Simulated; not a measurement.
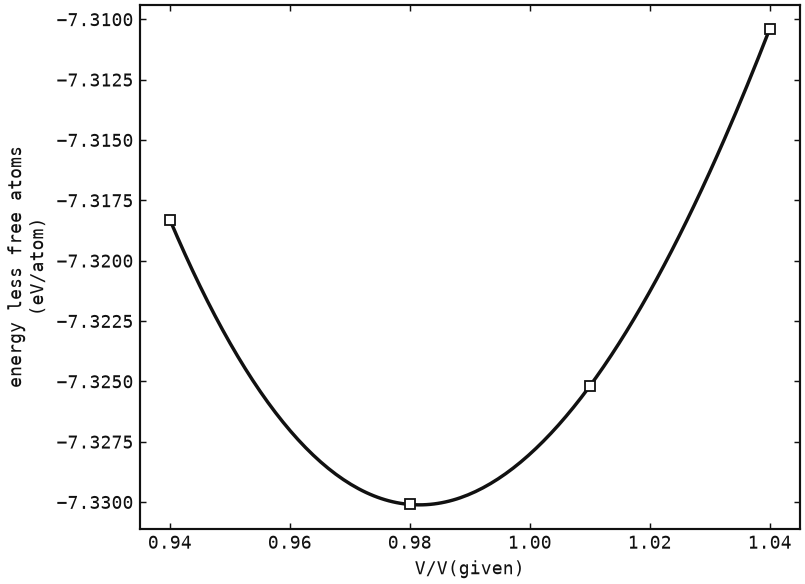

Plotted: energy less free atoms against V/V(given) for ScCuO₂, space group R-3m (No. 166).

Structure:
```yaml
crystal:
  lattice:
    - [1.60770, 0.92820, 5.69630]
    - [-1.60770, 0.92820, 5.69630]
    - [0.00000, -1.85650, 5.69630]
  atoms:
    - { symbol: Sc, position: [0.50000, 0.50000, 0.50000] }
    - { symbol: Cu, position: [0.00000, 0.00000, 0.00000] }
    - { symbol: O, position: [0.10520, 0.10520, 0.10520] }
    - { symbol: O, position: [0.89480, 0.89480, 0.89480] }
```

Computed with an electronic-structure code: periodic Kohn-Sham DFT of a crystal at fixed atoms, scaled to the stated factor times the given cell; pressure positive in compression, energy less spherical unpolarised free atoms. Level: PBEsol.

| setting | value |
| --- | --- |
| method | all-electron LAPW |
| relativity | scalar |
| k mesh | 12×12×12 |
| occupations | Fermi–Dirac |
| smearing width | 0.05 eV |
| basis error target | 1 (meV/atom) |
| nucleus | Gaussian |

V(given) is 12.75 Å³/atom.

From this curve and the settings, what does the calculation give for the pressure at the same points?

The pressure falls from 7.5 GPa at V/V(given) 0.94 to −8.0 GPa at 1.04, and changes sign near 0.98.

```
V/V(given)  pressure (GPa)
      0.94             7.5
      0.98             0.2
      1.01            -4.2
      1.04            -8.0
```

Caveats: the atomic fractions, and in a volume scan the shape, are frozen while scaling, which makes layered, chain and framework solids too stiff.

Cost: 4 timed runs behind this (inputs of 4 atoms) took 6.7 to 7.1 min of wall time each, on one thread of Intel Xeon at 2.5 GHz (Skylake/Cascade Lake). Launch command: `dft run input.yaml --threads 1 --pin off --max-ram 4096MiB --backend cpu --events-out ev --progress --plain --runs-dir out`. The hosts were shared, so the times are rough. The program was a development build.
